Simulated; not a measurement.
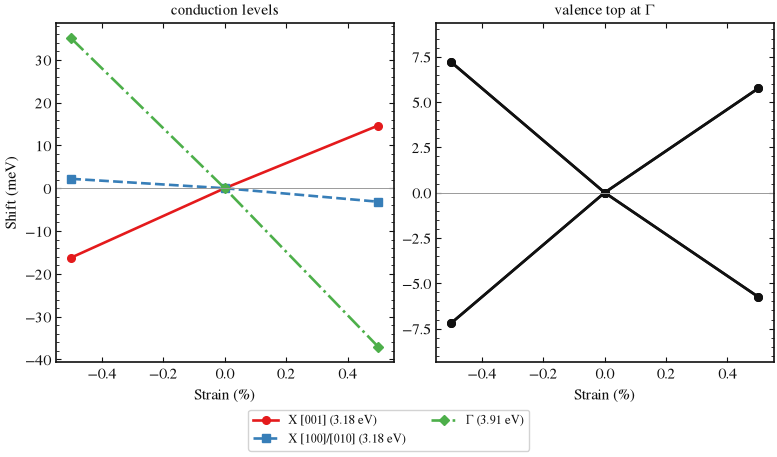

Shifts of the lowest conduction level at the points named, against the centre of the valence top at Γ (unstrained energies in the legend), and the splitting of that top about its centre. Directions are on the cubic axes.

System: rocksalt SrO, space group Fm-3m (No. 225), 2 atoms in the primitive cell, in a cell relaxed beforehand; cubic a = 5.123 Å. Here the cell is stretched along z by ±0.5 %, with x and y held, and the atoms are carried along without relaxing. Method: PBEsol, built-in PAW set, spin-orbit coupling, no magnetisation, 8×8×8 k mesh, 420 eV cutoff, fixed occupations.

**How fast does each conduction level move?**

For each 1 % of strain: +31 meV at X [001], −5 meV at X [100]/[010] and −72 meV at Γ.

**What shear deformation potential follows for the X valleys?**

For the X valleys E[001] − E[100] = Ξu (εzz − εxx), and the splitting is +36 meV for 1 %, so Ξu = 3.6 eV.

**How does the valence top split?**

The fourfold valence top splits at 26 meV for each 1 % of strain, into two pairs, which gives |b| = 1.30 eV from a splitting of 2|b| (εzz − εxx).

The PAW data sets were made with another functional. LDA, GGA and most meta-GGA functionals understate gaps.

Timing: 3 timed runs behind this (inputs of 2 atoms) took 6.5 to 12 s of wall time each, on one thread of Arm Neoverse V1. Launch command: `dft run input.yaml --threads 1 --pin off --max-ram 3072MiB --backend cpu --events-out ev --progress --plain --runs-dir out`. The hosts were shared, so the times are rough. The program was a development build.
